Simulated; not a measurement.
## Single-point calculation of Ti (part 1 of 2)

- system: Ti (slab, 12 atoms in the cell)
- method: DFT, PBEsol, plane waves, PAW, no spin polarisation

The structure derives from a Materials Project entry. Some settings of this run were made unusual or wrong on purpose.

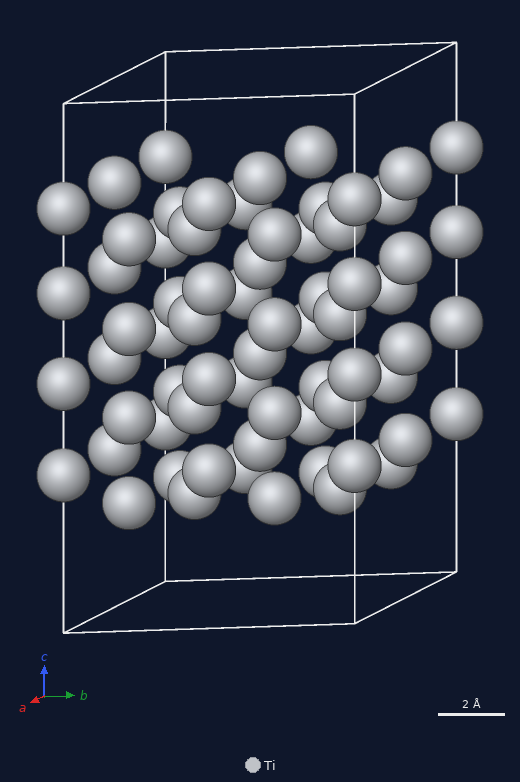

Fig. 1: The input geometry (spheres-only view of the 2 × 2 repeat of the cell, with the vacuum cut short, seen slightly off an axis).

## The input
```yaml
crystal:
  lattice:
    - [4.5152900523, 0.0, 0.0]
    - [-2.2576450261, 3.9103558907, 0.0]
    - [0.0, 0.0, 24.7957777699]
  atoms:
    - { symbol: Ti, position: [0.3333333333, 0.6666666667, 0.3086822257] }
    - { symbol: Ti, position: [0.6666666667, 0.3333333333, 0.3086822257] }
    - { symbol: Ti, position: [0.0, 0.0, 0.3564243081] }
    - { symbol: Ti, position: [0.3333333333, 0.6666666667, 0.4159831722] }
    - { symbol: Ti, position: [0.6666666667, 0.3333333333, 0.4159831722] }
    - { symbol: Ti, position: [0.0, 0.0, 0.4711958195] }
    - { symbol: Ti, position: [0.3333333333, 0.6666666667, 0.5271843403] }
    - { symbol: Ti, position: [0.6666666667, 0.3333333333, 0.5271843403] }
    - { symbol: Ti, position: [0.0, 0.0, 0.5849102355] }
    - { symbol: Ti, position: [0.3333333333, 0.6666666667, 0.6398863736] }
    - { symbol: Ti, position: [0.6666666667, 0.3333333333, 0.6398863736] }
    - { symbol: Ti, position: [0.0, 0.0, 0.6911236139] }
basis:
  ecutwfc: 30
kpoints:
  mp_grid: { grid: [9, 9, 1] }
hamiltonian:
  xc: pbesol
scf:
  occupations: { method: gaussian, width: 0.1 }
  max_iter: 60
output:
  forces: true
  eigenvalues: true
efield:
  axis: 3
  dipole_correction: true
  ramp_width: 0.04
```

Machine: 1 thread of AMD EPYC (Zen 5), 32 GiB of memory available, shared host.

Command:
```bash
dft run input.yaml --threads 1 --pin off --max-ram 2560MiB --backend cpu --events-out ev --progress --plain --runs-dir out
```

## Output
```
Warning: basis.ecutwfc = 30 eV is below the records' recommended 420 eV, and the density's cutoff is lower with it unless basis.ecutrho_ratio is high enough to keep the records' density cutoff: compare with a run at a higher cutoff
Engine: dft, x86_64-unknown-linux-gnu
Pseudopotentials: kind: paw
Pseudopotential: Ti, paw, valence charge 12, recommended cutoff 420 eV (normal), Ti.paw
Functional definition: PBEsol
  exchange = pbesol_x
  correlation = pbesol_c
Crystal: 12 atoms, lattice volume = 437.804 Å³
Basis set: ecut = 30 eV, 155 PW (Γ), exchange–correlation on 18×18×90 points (8 copies of the dense FFT grid, shifted against one another)
Bands: 87, of which v1, the nominal top of the filled ones, is band 72 counted from 1 (71 counted from 0)
Symmetry: 12 space group operations
Space group: P6mm (ITA 183), of the structure as read, at distance tolerance 7.6e-5 Å
k-points: 12 of 81
Non-local potential: Ti, projectors of the file, l = 0: 3, l = 1: 2, l = 2: 3, l = 3: 1
PAW form: soft (Blöchl's): semilocal exchange-correlation on the pseudo side does not see the compensation charge
PAW frozen core: Ti, regenerated for the run's functional, and the local potential with it (the file was generated under x = pbe(κ = 0.804, μ = 0.2195149727645171), c = pbe(β = 0.06672455060314922))
PAW one-centre angular grid: Ti, 590 points (default); XC on 64 Gauss nodes
Initial density: superposition of atomic densities (neutral atoms: chi_scale 0, normalization atom), corrected by the library's trained network
Initial wavefunctions: pseudopotential atomic-orbital guess
Functional: x = pbesol(κ = 0.804, μ = 0.12345679012345678), c = pbesol(β = 0.046)
SCF iter   1: F=—  HF=-27043.949185 eV  |F-HF|=—  |Δ(HF+E_count)|=         —  Δρ=8.54e-1  dr2=8.81e3  ethr=1.77e-3  p=0.023 e·Å  D=9.38e-3 V/Å  ΔV_dip=-0.23 eV  dr2_dipole=2.05e1  V_vac-E_F(+/−)=-5.70/-5.48 eV  ⟨swp⟩=1.0  Hψ=1956  notcnv=0
efield: sawtooth ramp at fractional position 0.9799 (placed from the atoms, in the widest stretch of the axis that holds none; the zero of the levels goes with the place), width 0.0400; the density the first Hamiltonian is built on has a dipole p = 0.023 e·Å; the dipole correction subtracts the counter field D = 9.38e-3 V/Å, which shifts the + side's vacuum level by -0.23 eV against the − side's; the planar-averaged density in the ramp window peaks in size at 5.7e-4 e/Å³
preconditioner: auto → LDOS  [metal: Δε(μ)=0.020 eV  Ē_g=11.546 eV  σ=0.100 eV  W_gap=0.11  n_scr=94 (ndim 8)  ℏωp=19.4 eV  f_vac=0.408  D(μ)=7.21/eV (n_scr^D=42)  β→1.0]
SCF iter   2: F=—  HF=-24071.661545 eV  |F-HF|=—  |Δ(HF+E_count)|=    2.97e3  Δρ=8.17e-2  dr2=3.74e2  ethr=1.77e-3  p=0.622 e·Å  D=2.57e-1 V/Å  ΔV_dip=-6.37 eV  dr2_dipole=1.23e2  V_vac-E_F(+/−)=0.91/6.93 eV  ⟨swp⟩=11.6  Hψ=5426  notcnv=0  defer=87
SCF iter   3: F=—  HF=-24003.760168 eV  |F-HF|=—  |Δ(HF+E_count)|=    6.79e1  Δρ=1.79e-2  dr2=1.00e2  ethr=1.77e-3  p=0.312 e·Å  D=1.29e-1 V/Å  ΔV_dip=-3.20 eV  dr2_dipole=8.46e0  V_vac-E_F(+/−)=1.55/4.68 eV  ⟨swp⟩=7.2  Hψ=3198  notcnv=0  defer=104
SCF iter   4: F=—  HF=-23973.559615 eV  |F-HF|=—  |Δ(HF+E_count)|=    3.02e1  Δρ=9.38e-3  dr2=3.31e1  ethr=1.77e-3  p=0.550 e·Å  D=2.27e-1 V/Å  ΔV_dip=-5.64 eV  dr2_dipole=3.69e0  V_vac-E_F(+/−)=10.59/16.39 eV  ⟨swp⟩=9.9  Hψ=3821  notcnv=0  defer=115
SCF iter   5: F=—  HF=-23955.208918 eV  |F-HF|=—  |Δ(HF+E_count)|=    1.84e1  Δρ=6.91e-3  dr2=4.35e0  ethr=1.77e-3  p=0.525 e·Å  D=2.17e-1 V/Å  ΔV_dip=-5.38 eV  dr2_dipole=2.20e-1  V_vac-E_F(+/−)=25.98/31.86 eV  ⟨swp⟩=10.0  Hψ=3894  notcnv=0  defer=120
SCF iter   6: F=—  HF=-23952.503714 eV  |F-HF|=—  |Δ(HF+E_count)|=    2.71e0  Δρ=2.58e-3  dr2=5.12e-1  ethr=1.77e-3  p=0.361 e·Å  D=1.49e-1 V/Å  ΔV_dip=-3.70 eV  dr2_dipole=2.61e-2  V_vac-E_F(+/−)=33.77/38.07 eV  ⟨swp⟩=6.8  Hψ=2750  notcnv=0  defer=115
SCF iter   7: F=—  HF=-23952.233208 eV  |F-HF|=—  |Δ(HF+E_count)|=   2.71e-1  Δρ=1.15e-3  dr2=1.40e-1  ethr=3.56e-4  p=0.115 e·Å  D=4.77e-2 V/Å  ΔV_dip=-1.18 eV  dr2_dipole=1.99e-4  V_vac-E_F(+/−)=36.85/38.65 eV  ⟨swp⟩=5.3  Hψ=2334  notcnv=0  defer=113
SCF iter   8: F=—  HF=-23952.177356 eV  |F-HF|=—  |Δ(HF+E_count)|=   5.59e-2  Δρ=2.75e-4  dr2=6.65e-3  ethr=9.73e-5  p=-0.099 e·Å  D=-4.10e-2 V/Å  ΔV_dip=1.02 eV  dr2_dipole=1.17e-4  V_vac-E_F(+/−)=37.59/37.21 eV  ⟨swp⟩=3.8  Hψ=1999  notcnv=0  defer=111
SCF iter   9: F=—  HF=-23952.172892 eV  |F-HF|=—  |Δ(HF+E_count)|=   4.46e-3  Δρ=7.61e-5  dr2=2.08e-4  ethr=4.62e-6  p=-0.129 e·Å  D=-5.33e-2 V/Å  ΔV_dip=1.32 eV  dr2_dipole=6.10e-6  V_vac-E_F(+/−)=38.05/37.39 eV  ⟨swp⟩=5.2  Hψ=2430  notcnv=0  defer=111
SCF iter  10: F=—  HF=-23952.568784 eV  |F-HF|=—  |Δ(HF+E_count)|=   3.96e-1  Δρ=1.63e-4  dr2=2.11e-3  ethr=1.44e-7  p=-0.131 e·Å  D=-5.41e-2 V/Å  ΔV_dip=1.34 eV  dr2_dipole=4.89e-5  V_vac-E_F(+/−)=38.13/37.45 eV  ⟨swp⟩=5.5  Hψ=2799  notcnv=0  defer=109
SCF iter  11: F=—  HF=-23952.568573 eV  |F-HF|=—  |Δ(HF+E_count)|=   2.11e-4  Δρ=1.46e-4  dr2=1.80e-3  ethr=1.44e-7  p=-0.131 e·Å  D=-5.42e-2 V/Å  ΔV_dip=1.34 eV  dr2_dipole=5.06e-5  V_vac-E_F(+/−)=38.13/37.44 eV  ⟨swp⟩=1.4  Hψ=972  notcnv=0  defer=109
SCF iter  12: F=—  HF=-23952.568028 eV  |F-HF|=—  |Δ(HF+E_count)|=   5.45e-4  Δρ=1.12e-4  dr2=9.72e-4  ethr=1.44e-7  p=-0.130 e·Å  D=-5.38e-2 V/Å  ΔV_dip=1.33 eV  dr2_dipole=1.32e-5  V_vac-E_F(+/−)=38.10/37.42 eV  ⟨swp⟩=3.8  Hψ=1783  notcnv=0  defer=109
SCF iter  13: F=—  HF=-23952.567488 eV  |F-HF|=—  |Δ(HF+E_count)|=   5.40e-4  Δρ=4.47e-5  dr2=1.49e-4  ethr=1.44e-7  p=-0.129 e·Å  D=-5.34e-2 V/Å  ΔV_dip=1.32 eV  dr2_dipole=1.42e-9  V_vac-E_F(+/−)=38.07/37.39 eV  ⟨swp⟩=4.7  Hψ=2448  notcnv=0  defer=109
SCF iter  14: F=—  HF=-23952.567402 eV  |F-HF|=—  |Δ(HF+E_count)|=   8.59e-5  Δρ=1.74e-5  dr2=2.44e-5  ethr=1.03e-7  p=-0.129 e·Å  D=-5.34e-2 V/Å  ΔV_dip=1.32 eV  dr2_dipole=5.68e-8  V_vac-E_F(+/−)=38.05/37.38 eV  ⟨swp⟩=3.5  Hψ=1697  notcnv=0  defer=109
SCF iter  15: F=—  HF=-23951.171352 eV  |F-HF|=—  |Δ(HF+E_count)|=    1.40e0  Δρ=3.90e-5  dr2=1.12e-4  ethr=1.69e-8  p=-0.129 e·Å  D=-5.35e-2 V/Å  ΔV_dip=1.33 eV  dr2_dipole=9.36e-5  V_vac-E_F(+/−)=38.05/37.38 eV  ⟨swp⟩=8.0  Hψ=3629  notcnv=0  defer=109
SCF iter  16: F=—  HF=-23951.171351 eV  |F-HF|=—  |Δ(HF+E_count)|=   1.07e-6  Δρ=3.89e-5  dr2=1.09e-4  ethr=1.69e-8  p=-0.129 e·Å  D=-5.35e-2 V/Å  ΔV_dip=1.33 eV  dr2_dipole=9.51e-5  V_vac-E_F(+/−)=38.06/37.38 eV  ⟨swp⟩=3.2  Hψ=1603  notcnv=0  defer=109
SCF iter  17: F=—  HF=-23951.171349 eV  |F-HF|=—  |Δ(HF+E_count)|=   1.98e-6  Δρ=3.58e-5  dr2=9.84e-5  ethr=1.69e-8  p=-0.129 e·Å  D=-5.35e-2 V/Å  ΔV_dip=1.33 eV  dr2_dipole=8.60e-5  V_vac-E_F(+/−)=38.05/37.38 eV  ⟨swp⟩=2.7  Hψ=1359  notcnv=0  defer=109
SCF iter  18: F=—  HF=-23951.171352 eV  |F-HF|=—  |Δ(HF+E_count)|=   2.82e-6  Δρ=4.06e-5  dr2=1.22e-4  ethr=1.69e-8  p=-0.129 e·Å  D=-5.35e-2 V/Å  ΔV_dip=1.33 eV  dr2_dipole=1.05e-4  V_vac-E_F(+/−)=38.05/37.38 eV  ⟨swp⟩=1.7  Hψ=969  notcnv=0  defer=109
SCF iter  19: F=—  HF=-23951.171347 eV  |F-HF|=—  |Δ(HF+E_count)|=   4.13e-6  Δρ=3.49e-5  dr2=8.70e-5  ethr=1.69e-8  p=-0.130 e·Å  D=-5.36e-2 V/Å  ΔV_dip=1.33 eV  dr2_dipole=7.51e-5  V_vac-E_F(+/−)=38.05/37.38 eV  ⟨swp⟩=2.3  Hψ=1023  notcnv=0  defer=109
SCF iter  20: F=—  HF=-23951.171344 eV  |F-HF|=—  |Δ(HF+E_count)|=   3.89e-6  Δρ=2.64e-5  dr2=4.63e-5  ethr=1.69e-8  p=-0.130 e·Å  D=-5.36e-2 V/Å  ΔV_dip=1.33 eV  dr2_dipole=4.02e-5  V_vac-E_F(+/−)=38.05/37.38 eV  ⟨swp⟩=3.3  Hψ=1178  notcnv=0  defer=109
SCF iter  21: F=—  HF=-23951.171340 eV  |F-HF|=—  |Δ(HF+E_count)|=   3.78e-6  Δρ=1.21e-5  dr2=7.38e-6  ethr=1.69e-8  p=-0.130 e·Å  D=-5.37e-2 V/Å  ΔV_dip=1.33 eV  dr2_dipole=6.57e-6  V_vac-E_F(+/−)=38.05/37.38 eV  ⟨swp⟩=4.2  Hψ=1346  notcnv=0  defer=109
SCF iter  22: F=—  HF=-23951.171339 eV  |F-HF|=—  |Δ(HF+E_count)|=   6.70e-7  Δρ=4.87e-6  dr2=4.48e-7  ethr=5.13e-9  p=-0.130 e·Å  D=-5.38e-2 V/Å  ΔV_dip=1.33 eV  dr2_dipole=3.47e-7  V_vac-E_F(+/−)=38.05/37.37 eV  ⟨swp⟩=4.1  Hψ=1509  notcnv=0  defer=109
SCF iter  23: F=—  HF=-23951.171339 eV  |F-HF|=—  |Δ(HF+E_count)|=   5.23e-8  Δρ=1.04e-6  dr2=1.15e-7  ethr=3.11e-10  p=-0.130 e·Å  D=-5.38e-2 V/Å  ΔV_dip=1.33 eV  dr2_dipole=1.87e-7  V_vac-E_F(+/−)=38.05/37.37 eV  ⟨swp⟩=4.1  Hψ=2109  notcnv=0  defer=109
SCF iter  24: F=-23951.171339 eV  HF=-23951.171339 eV  |F-HF|=1.37e-8  |Δ(HF+E_count)|=   2.25e-8  Δρ=4.94e-7  dr2=1.12e-8  ethr=6.94e-11  p=-0.130 e·Å  D=-5.38e-2 V/Å  ΔV_dip=1.33 eV  dr2_dipole=4.05e-9  V_vac-E_F(+/−)=38.05/37.37 eV  ⟨swp⟩=30.4  Hψ=8610  notcnv=0
WARN: efield: at this solve's end the planar-averaged density reaches 6.28e-3 e/Å³ inside the ramp window [0.9396, 0.0602] (bound 1e-5 e/Å³); the window's nearer edge stands 6.16 Å from this solve's nearest atom along the axis. Its work functions, free energy, forces, stress, dipole, levels and responses can be off, and this figure does not tell by how much. The cell may have no vacuum along `efield.axis`. A short vacuum, a low `basis.ecutwfc` or `basis.ecutrho_ratio` and negative occupations (`scf.occupations.method`) can put density there. See the manual's quickstart, § The vacuum guard
SCF 1 converged in 24 iterations: F = -23951.171339 eV  dr2 = 1.12e-8
  greatest PAW one-centre occupation: 0.917 electrons in one spin orbital (limit 2), on the Ti atom at site 8 (counted from 0), in its partial waves of l = 0
```

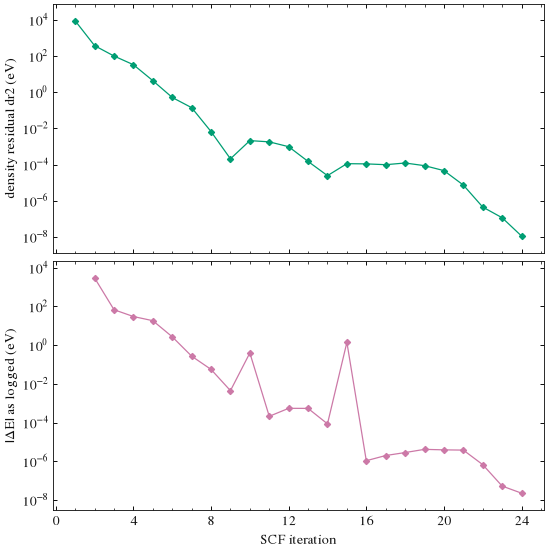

Fig. 2: Convergence of the self-consistent field: density residual dr2 and size of the energy change against the SCF iteration. The residual falls unevenly and jumps up by a factor of two or more 2 times on the way down.

The run behind this (12 atoms in its input) took 8.4 s of wall time on one thread of AMD EPYC 9R45 (Zen 5). The machine was shared, so the time is rough. The program was a development build.
